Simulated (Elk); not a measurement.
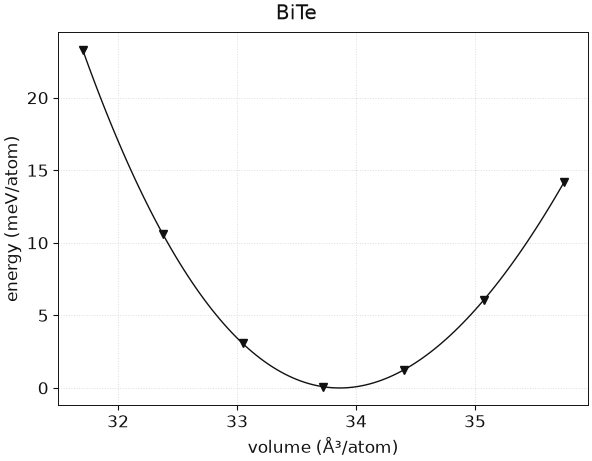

The plot gives the computed energy against volume for BiTe, space group R-3m (No. 166).

Structure:
```
Bi Te
1.0
     2.42271    1.39875    3.31729
    -2.42271    1.39875    3.31729
     0.00000   -2.79750    3.31729
Bi Te
1 1
Direct
  0.50000 0.50000 0.50000
  0.00000 0.00000 0.00000
```

Calculation (Elk 11.2.3 (patched build)): all-electron LAPW DFT, no spin polarisation; energies at scaled volumes of the given cell, shape and fractions fixed, counted from the fit's minimum, third-order Birch-Murnaghan fit. Level: PBE.

- k mesh: 7×7×7
- occupations: Fermi–Dirac
- smearing width: 0.05 eV
- potentials: APW+lo converged
- program settings: rgkmax 10

This calculation gives: equilibrium volume 33.86 Å³/atom and bulk modulus 47.9 GPa.

Now the level changes from PBE to PBEsol. What happens?

The equilibrium volume falls from 33.86 to 32.21 Å³/atom (−4.9 %) and the bulk modulus rises from 47.9 to 55.2 GPa (+15 %).

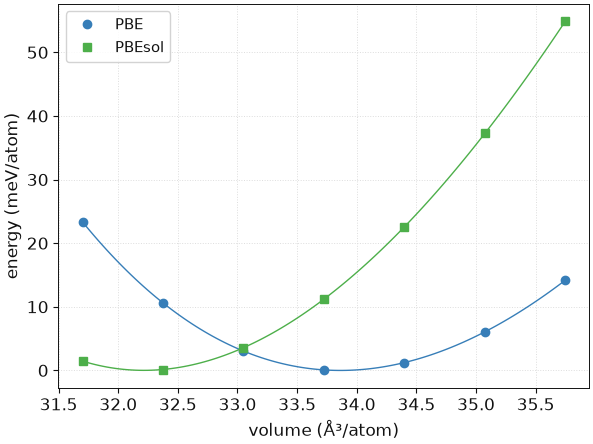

The two results together.

For both, limits of the calculation: spin-orbit coupling left out, heavy elements; the atomic fractions, and in a volume scan the shape, are frozen while scaling, which makes layered, chain and framework solids too stiff.

V0 and the bulk modulus come from third-order Birch–Murnaghan fits.

Wall time of the runs with 2 atoms in the input: PBE single point, 9.3 min; PBEsol single point, 11 min. They ran on 2 threads of Arm Neoverse V2. Launch command: `OMP_NUM_THREADS=2 elk`. This isn't a like-for-like benchmark. The hosts were shared with other jobs.
